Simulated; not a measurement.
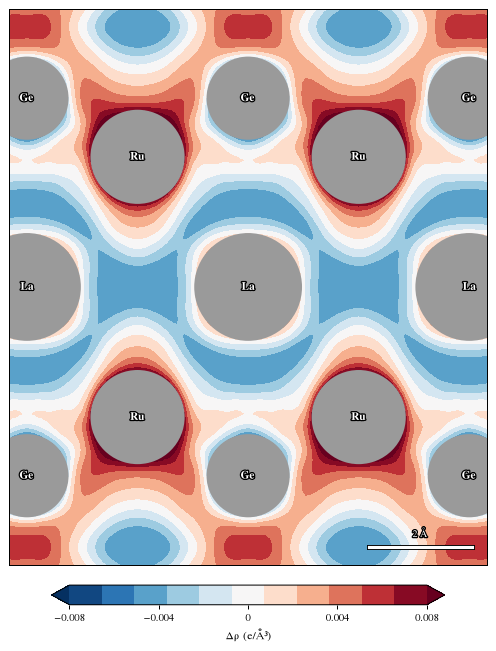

LaGe₂Ru₂: difference of two self-consistent densities at the same geometry, ρ(r2SCAN) − ρ(PBE), on the (100) plane of the conventional cell. Grey discs cover the cores, where the PAW densities can't be compared. Cores are masked to 1.0 Å (La), 0.8 Å (Ge) and 0.9 Å (Ru).

Space group I4/mmm. The cell comes from a database of computed structures, not from a measurement.

Both runs: unnamed code, scalar-relativistic, plane waves and PAW, same cutoff, k-points and PAW files (made with PBE).

Q: What differs between the two levels of theory?

A: Against PBE, and outside the masked cores, the largest gain lies at the edge of the masked core of Ru, and the largest loss lies at the edge of the masked core of Ru.
Bader charges are La +1.50, Ge −0.17 and Ru −0.58 e with PBE and La +1.60, Ge −0.21 and Ru −0.59 e with r2SCAN. Among metals such charges hang on how the charge between the atoms is shared out.
At this volume the pressure is 2 GPa with PBE and 0 GPa with r2SCAN.

Of two timed runs behind this (inputs of 5 atoms), the shorter took 49 s of wall time and the longer 68 s, on 2 threads of Arm Neoverse N1. Launch command: `dft run input.yaml --threads 2 --pin off --max-ram 4096MiB --backend cpu --events-out ev --progress --plain --runs-dir out`. The hosts were shared, and the program was a development build.
